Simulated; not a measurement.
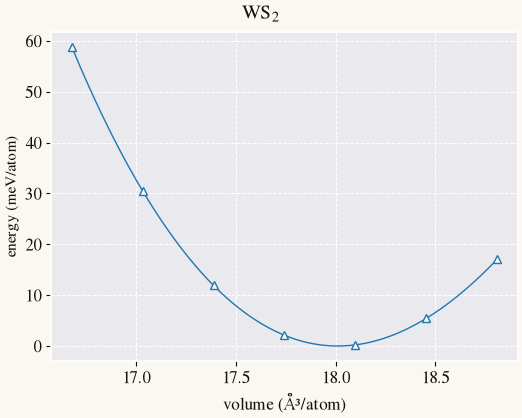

Plotted: energy against volume for WS₂, space group R3m (No. 160).

The given structure:
```xyz
3
Lattice="1.5790 0.9116 6.1633 -1.5790 0.9116 6.1633 0.0000 -1.8233 6.1633" Properties=species:S:1:pos:R:3 pbc="T T T"
W     0.0000    0.0000    0.0000
S     0.0000    0.0000   10.7427
S     0.0000    0.0000   13.8730
```

How it was computed, with an electronic-structure code: plane-wave DFT, no spin polarisation; energies at scaled volumes of the given cell, shape and fractions fixed, counted from the fit's minimum, third-order Birch-Murnaghan fit. Level: r2SCAN.

k mesh 10×10×10; occupations Fermi–Dirac; smearing width 0.05 eV; potentials built-in PAW; wave cutoff 500 eV; density cutoff 2000 eV.

This calculation gives: equilibrium volume 18.01 Å³/atom and bulk modulus 167 GPa.

Now the level changes from r2SCAN to LDA. The second calculation uses wave cutoff 420.0 eV. Predict the effect.

The equilibrium volume falls from 18.01 to 17.37 Å³/atom (−3.6 %) and the bulk modulus rises from 167 to 178 GPa (+6.6 %).

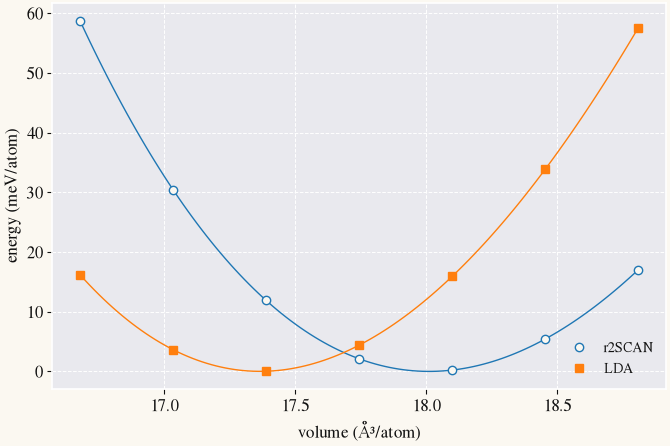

The two results together.

For both, limits of the calculation: the atomic fractions, and in a volume scan the shape, are frozen while scaling, which makes layered, chain and framework solids too stiff.

V0 and the bulk modulus come from third-order Birch–Murnaghan fits.

Wall time of the runs with 3 atoms in the input: LDA single point (7 runs), 7.6 to 12 s each; r2SCAN single point (7 runs), 16 to 25 s each; LDA equation of state, 68 s; r2SCAN equation of state, 2.2 min. They ran on one thread of Intel Xeon at 2.3 GHz. Each time covers all that its run computed. The hosts were shared, so the times are rough. The program was a development build.
